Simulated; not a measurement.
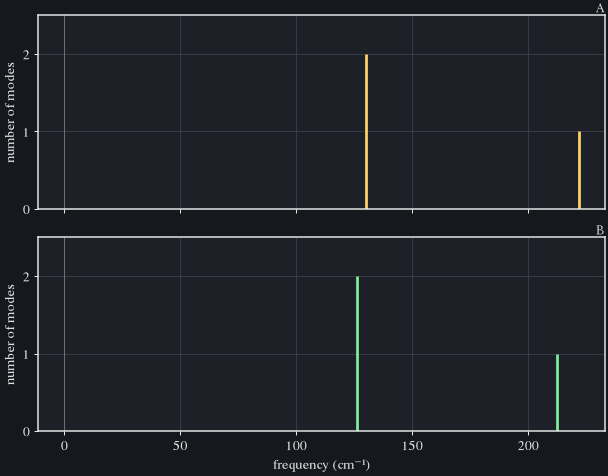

The figure compares two calculations of the zone-centre optical phonon frequencies (the three acoustic modes are left out). The first is for Ir, space group P6_3/mmc (No. 194).

Cell as given: a = 2.688 Å, b = 2.688 Å, c = 4.360 Å, α = 90.00°, β = 90.00°, γ = 120.00°; 2 atoms.

Calculation: harmonic phonon frequencies at the zone centre with atoms at rest in the given cell, without the long-range term of polar modes, the three translations left out, imaginary frequencies are negative; plane waves with PAW datasets, Γ-centred k mesh. Level: PBEsol, no spin polarisation.

wave cutoff 420 eV; k mesh 18×18×10; occupations Fermi–Dirac; smearing width 0.15 eV; pressure 15 GPa; phonon method linear response.

In the second, the cell is expanded by 1.6 % in volume, to 13.86 Å³/atom, with shape and atoms relaxed (pressure 8 GPa against 15).

### Which of A and B is the second calculation, and what did the change do?

B. The highest mode falls from 222.0 to 212.6 cm⁻¹ (−4.2 %) and the lowest optical mode falls from 130.2 to 126.4 cm⁻¹ (−2.9 %). The shift of the highest mode amounts to a Grüneisen parameter of 2.68.

For both, limits of the calculation: metal sensitive to the k mesh.

Of two timed runs behind this (PBEsol phonon), the shorter took 60 s of wall time and the longer 64 s, on one thread of Intel Xeon Platinum 8488C (Sapphire Rapids). Launch command: `dft run input.yaml --threads 1 --pin off --max-ram 3072MiB --backend cpu --events-out ev --progress --plain --runs-dir out`. The hosts were shared, and the program was a development build.
